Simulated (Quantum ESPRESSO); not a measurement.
Electronic-structure run of ZrSe2 (part 3 of 3)

ZrSe2 (P-3m1, 3 atoms in the cell); Kohn-Sham DFT of a periodic cell, r2SCAN, SG15 PBE 1.2, no spin polarisation (Quantum ESPRESSO 7.5); cutoff 952.4 eV, 6×6×4 k-mesh, fermi-dirac of 0.05 eV. The structure derives from an entry of the Crystallography Open Database.

Geometry of the input (Å; fractional positions):
```
3.7980  0.0000  0.0000
-1.8990  3.2892  0.0000
0.0000  0.0000  6.1920
Zr 0.0000  0.0000  0.0000
Se 0.6667  0.3333  0.7500
Se 0.3333  0.6667  0.2500
```

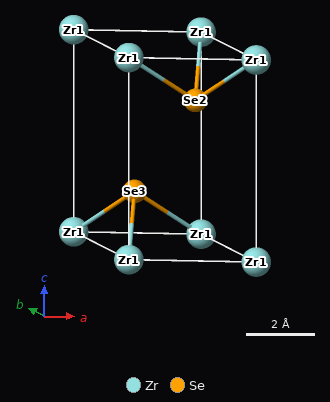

*The structure (ball-and-stick view of the cell of the calculation, seen slightly off an axis; atoms are numbered from 1 in the order of the input).*

### Log, continued
```
   -44.4967 -21.6113 -21.5476 -21.4984  -5.9516  -5.4627   2.8004   3.3506
     4.3718   4.3742   5.9041   6.3050   7.9445   9.7717  10.3413  11.3793
    11.7606  13.7103  13.9619

          k = 0.3715-0.2145-0.3418 (  5150 PWs)   bands (ev):

   -44.4967 -21.6113 -21.5476 -21.4984  -5.8455  -5.5834   2.8287   3.2833
     4.3758   4.7292   5.8856   5.9455   7.9632   9.8225  10.1263  11.7029
    11.7335  13.5359  14.2504

          k = 0.3715-0.2145-0.1709 (  5167 PWs)   bands (ev):

   -44.4967 -21.6114 -21.5476 -21.4984  -5.8098  -5.6290   3.0672   3.5166
     4.4092   4.4834   5.4270   5.6986   8.0640   9.7862   9.9331  12.0940
    12.4135  13.6398  15.4152

          k = 0.3715-0.0000 0.0000 (  5163 PWs)   bands (ev):

   -44.4983 -21.5778 -21.5547 -21.5022  -6.0723  -5.4866   3.2962   3.7258
     3.8798   4.5810   5.2111   6.3297   8.6603   9.3601  10.0431  11.0663
    12.2428  15.2645  15.8471

          k = 0.3715-0.0000 0.1709 (  5171 PWs)   bands (ev):

   -44.4983 -21.5778 -21.5548 -21.5022  -5.9971  -5.5732   3.1426   3.6391
     4.1398   4.7305   5.2469   6.2074   8.7329   9.1889  10.1771  11.1857
    11.7846  15.0987  15.6294

          k = 0.3715-0.0000-0.3418 (  5160 PWs)   bands (ev):

   -44.4983 -21.5778 -21.5549 -21.5022  -5.8563  -5.7254   3.0927   3.4670
     4.4049   4.9818   5.1858   6.0581   8.8560   9.0221  10.2769  11.2986
    11.3449  15.1454  15.4391

          k = 0.3715-0.0000-0.1709 (  5171 PWs)   bands (ev):

   -44.4983 -21.5778 -21.5548 -21.5022  -5.9971  -5.5732   3.1426   3.6391
     4.1398   4.7305   5.2469   6.2074   8.7329   9.1889  10.1771  11.1857
    11.7846  15.0987  15.6294

          k =-0.5573-0.3218 0.0000 (  5146 PWs)   bands (ev):

   -44.4936 -21.6577 -21.5359 -21.5085  -5.7069  -5.4240   2.3520   4.0277
     4.3423   4.4489   4.8583   5.6286   7.9099   9.9510  10.3102  12.2886
    12.4635  13.5127  14.7934

          k =-0.5573-0.3218 0.1709 (  5132 PWs)   bands (ev):

   -44.4936 -21.6577 -21.5359 -21.5085  -5.7606  -5.3599   2.3064   3.5663
     4.3522   4.4487   5.4943   5.7919   7.8450   9.9472  10.3032  12.1512
    12.4532  13.0574  14.1778

          k =-0.5573-0.3218-0.3418 (  5148 PWs)   bands (ev):

   -44.4936 -21.6576 -21.5360 -21.5085  -5.8009  -5.3091   2.2501   3.3542
     4.2723   4.4702   5.9419   6.0392   7.7212   9.9423  10.2944  11.8791
    12.5144  12.8973  13.9084

          k =-0.5573-0.1073 0.0000 (  5154 PWs)   bands (ev):

   -44.4936 -21.6325 -21.5386 -21.5317  -5.6519  -5.4818   2.7931   3.6375
     4.2741   4.4048   4.7336   5.4157   8.7192   9.8099  10.1472  11.3982
    12.3458  14.4594  15.1847

          k =-0.5573-0.1073 0.1709 (  5158 PWs)   bands (ev):

   -44.4936 -21.6324 -21.5387 -21.5317  -5.7117  -5.4139   2.7170   3.3123
     4.2703   4.6385   4.8955   5.6859   8.5281   9.8749  10.1111  11.3583
    12.3085  14.2670  14.9528

          k =-0.5573-0.1073-0.3418 (  5154 PWs)   bands (ev):

   -44.4936 -21.6324 -21.5387 -21.5317  -5.6971  -5.4297   2.6919   3.2332
     4.2915   4.7327   4.9937   5.6726   8.5080   9.6608  10.1200  11.5425
    12.5528  13.8899  14.6896

          k =-0.5573-0.1073-0.1709 (  5158 PWs)   bands (ev):

   -44.4936 -21.6325 -21.5387 -21.5317  -5.6217  -5.5132   2.7700   3.4736
     4.3126   4.6365   4.7939   5.3600   8.7206   9.6057  10.1376  11.5159
    12.6986  13.9249  15.4758

          k =-0.5573 0.1073 0.0000 (  5154 PWs)   bands (ev):

   -44.4936 -21.6325 -21.5386 -21.5317  -5.6519  -5.4818   2.7931   3.6375
     4.2741   4.4048   4.7336   5.4157   8.7192   9.8099  10.1472  11.3982
    12.3458  14.4594  15.1847

          k =-0.5573 0.1073 0.1709 (  5158 PWs)   bands (ev):

   -44.4936 -21.6325 -21.5387 -21.5317  -5.6217  -5.5132   2.7700   3.4736
     4.3126   4.6365   4.7939   5.3600   8.7206   9.6057  10.1376  11.5159
    12.6986  13.9249  15.4760

          k =-0.5573 0.1073-0.3418 (  5154 PWs)   bands (ev):

   -44.4936 -21.6324 -21.5387 -21.5317  -5.6971  -5.4297   2.6919   3.2332
     4.2915   4.7327   4.9937   5.6726   8.5080   9.6608  10.1200  11.5425
    12.5528  13.8899  14.6896

          k =-0.5573 0.1073-0.1709 (  5158 PWs)   bands (ev):

   -44.4936 -21.6324 -21.5387 -21.5317  -5.7117  -5.4139   2.7170   3.3123
     4.2703   4.6385   4.8955   5.6859   8.5281   9.8749  10.1111  11.3583
    12.3085  14.2670  14.9528

          k =-0.5573-0.9653 0.0000 (  5146 PWs)   bands (ev):

   -44.4936 -21.6577 -21.5359 -21.5085  -5.7069  -5.4240   2.3520   4.0277
     4.3423   4.4489   4.8583   5.6286   7.9099   9.9510  10.3102  12.2886
    12.4635  13.5127  14.7934

          k =-0.5573-0.9653 0.1709 (  5132 PWs)   bands (ev):

   -44.4936 -21.6577 -21.5359 -21.5085  -5.7606  -5.3599   2.3064   3.5663
     4.3522   4.4487   5.4943   5.7919   7.8450   9.9472  10.3032  12.1512
    12.4532  13.0574  14.1778

          k =-0.5573-0.9653-0.3418 (  5148 PWs)   bands (ev):

   -44.4936 -21.6576 -21.5360 -21.5085  -5.8009  -5.3091   2.2501   3.3542
     4.2723   4.4702   5.9419   6.0392   7.7212   9.9423  10.2944  11.8791
    12.5144  12.8973  13.9084

     the Fermi energy is     7.3760 ev

!    total energy              =    -133.06271920 Ry
     estimated scf accuracy    <          1.1E-09 Ry
     smearing contrib. (-TS)   =      -0.00000319 Ry
     internal energy E=F+TS    =    -133.06271601 Ry

     The total energy is F=E-TS. E is the sum of the following terms:
     one-electron contribution =     -53.17609205 Ry
     hartree contribution      =      33.35915414 Ry
     xc contribution           =     -20.20583170 Ry
     ewald contribution        =     -93.03994640 Ry

     convergence has been achieved in  10 iterations

     Forces acting on atoms (cartesian axes, Ry/au):

     atom    1 type  1   force =     0.00000003   -0.00000005   -0.00000001
     atom    2 type  2   force =     0.00000006   -0.00000005   -0.00807497
     atom    3 type  2   force =    -0.00000009    0.00000010    0.00807498

     Total force =     0.011420     Total SCF correction =     0.000064

     Computing stress (Cartesian axis) and pressure

          total   stress  (Ry/bohr**3)                   (kbar)     P=       17.55
   0.00010467   0.00000000  -0.00000000           15.40        0.00       -0.00
   0.00000000   0.00010467   0.00000000            0.00       15.40        0.00
  -0.00000000   0.00000000   0.00014860           -0.00        0.00       21.86

=------------------------------------------------------------------------------=
   JOB DONE.
=------------------------------------------------------------------------------=
```

### File pp_density.out
```
This program is part of the open-source Quantum ESPRESSO suite
     for quantum simulation of materials; please cite
         "P. Giannozzi et al., J. Phys.:Condens. Matter 21 395502 (2009);
         "P. Giannozzi et al., J. Phys.:Condens. Matter 29 465901 (2017);
         "P. Giannozzi et al., J. Chem. Phys. 152 154105 (2020);
          URL
     in publications or presentations arising from this work. More details at

     ./tmp/pwscf.save/

     WARNING: libxc functional with ID  497 depends
      on external parameters: check the user_guide of
      QE if you need to modify them or to check their
      default values.

     WARNING: libxc functional with ID  498 depends
      on external parameters: check the user_guide of
      QE if you need to modify them or to check their
      default values.

     IMPORTANT: XC functional enforced from input :
     Exchange-correlation= R2SCAN
                           (   0   0   0   0   0 497 498)
     Any further DFT definition will be discarded
     Please, verify this is what you really want

     G-vector sticks info
     --------------------
     sticks:   dense  smooth     PW     G-vecs:    dense   smooth      PW
     Sum        1003    1003    313                41289    41289    7079

     Using Slab Decomposition

     Reading meta-gga kinetic term

     Calling punch_plot, plot_num =   0
     Writing data to file  density.dat
     Reading data from file  density.dat

     Writing data to be plotted to file density.cube
     Plot Type: 3D                     Output format: Gaussian cube

=------------------------------------------------------------------------------=
   JOB DONE.
=------------------------------------------------------------------------------=
```

### File pp_potential.out
```
This program is part of the open-source Quantum ESPRESSO suite
     for quantum simulation of materials; please cite
         "P. Giannozzi et al., J. Phys.:Condens. Matter 21 395502 (2009);
         "P. Giannozzi et al., J. Phys.:Condens. Matter 29 465901 (2017);
         "P. Giannozzi et al., J. Chem. Phys. 152 154105 (2020);
          URL
     in publications or presentations arising from this work. More details at

     ./tmp/pwscf.save/

     WARNING: libxc functional with ID  497 depends
      on external parameters: check the user_guide of
      QE if you need to modify them or to check their
      default values.

     WARNING: libxc functional with ID  498 depends
      on external parameters: check the user_guide of
      QE if you need to modify them or to check their
      default values.

     IMPORTANT: XC functional enforced from input :
     Exchange-correlation= R2SCAN
                           (   0   0   0   0   0 497 498)
     Any further DFT definition will be discarded
     Please, verify this is what you really want

     G-vector sticks info
     --------------------
     sticks:   dense  smooth     PW     G-vecs:    dense   smooth      PW
     Sum        1003    1003    313                41289    41289    7079

     Using Slab Decomposition

     Reading meta-gga kinetic term

     Calling punch_plot, plot_num =  11
     Writing data to file  potential.dat
     Reading data from file  potential.dat

     Writing data to be plotted to file potential.cube
     Plot Type: 3D                     Output format: Gaussian cube

=------------------------------------------------------------------------------=
   JOB DONE.
=------------------------------------------------------------------------------=
```

### File pp_elf.out
```
This program is part of the open-source Quantum ESPRESSO suite
     for quantum simulation of materials; please cite
         "P. Giannozzi et al., J. Phys.:Condens. Matter 21 395502 (2009);
         "P. Giannozzi et al., J. Phys.:Condens. Matter 29 465901 (2017);
         "P. Giannozzi et al., J. Chem. Phys. 152 154105 (2020);
          URL
     in publications or presentations arising from this work. More details at

     ./tmp/pwscf.save/

     WARNING: libxc functional with ID  497 depends
      on external parameters: check the user_guide of
      QE if you need to modify them or to check their
      default values.

     WARNING: libxc functional with ID  498 depends
      on external parameters: check the user_guide of
      QE if you need to modify them or to check their
      default values.

     IMPORTANT: XC functional enforced from input :
     Exchange-correlation= R2SCAN
                           (   0   0   0   0   0 497 498)
     Any further DFT definition will be discarded
     Please, verify this is what you really want

     G-vector sticks info
     --------------------
     sticks:   dense  smooth     PW     G-vecs:    dense   smooth      PW
     Sum        1003    1003    313                41289    41289    7079

     Using Slab Decomposition

     Reading meta-gga kinetic term

     Calling punch_plot, plot_num =   8
     Message from routine do_elf_kin:
     elf/kin + US not fully implemented
     Writing data to file  elf.dat
     Reading data from file  elf.dat

     Writing data to be plotted to file elf.cube
     Plot Type: 3D                     Output format: Gaussian cube

=------------------------------------------------------------------------------=
   JOB DONE.
=------------------------------------------------------------------------------=
```

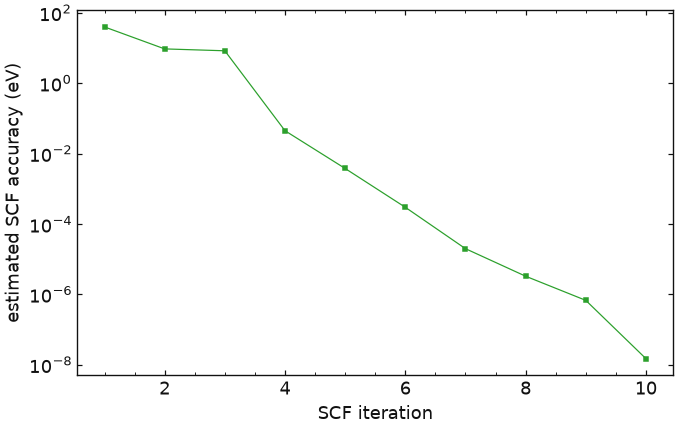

*Convergence of the self-consistent field: estimated SCF accuracy against the iteration.*

The field takes 10 iterations in all.

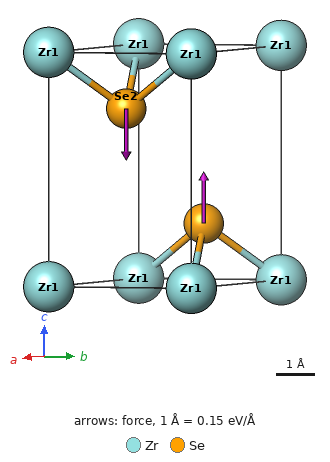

*Forces on the atoms as pink arrows (ball-and-stick view of the cell of the calculation, seen at an oblique angle; atoms are numbered from 1 in the order of the input).*

The largest act on Se2, Se3 (0.21 eV/Å). The geometry is not a stationary point of this energy.

### Results in brief

| quantity | value |
| --- | --- |
| outcome | converged |
| space group (tolerance 0.01 Å) | P-3m1 (164) |
| electrons treated | 24 |
| free energy | −1810.4105 eV |
| Fermi energy of the self-consistent step | 7.376 eV |
| gap on the k-point mesh | 0.66 eV |
| gap on the band path | 0.65 eV |
| pressure | 1.76 GPa |
| largest force (length of the vector) | 0.208 eV/Å |
| hardware | 2 threads of Arm Neoverse V1, 24 GiB of memory available, shared host |
| wall time | 5.2 min (CPU time 10 min) |
| peak memory | 0.32 GiB |

Further notes kept with the run: potentials made for another functional. Points of doubt noted for this run: potentials made for another functional.
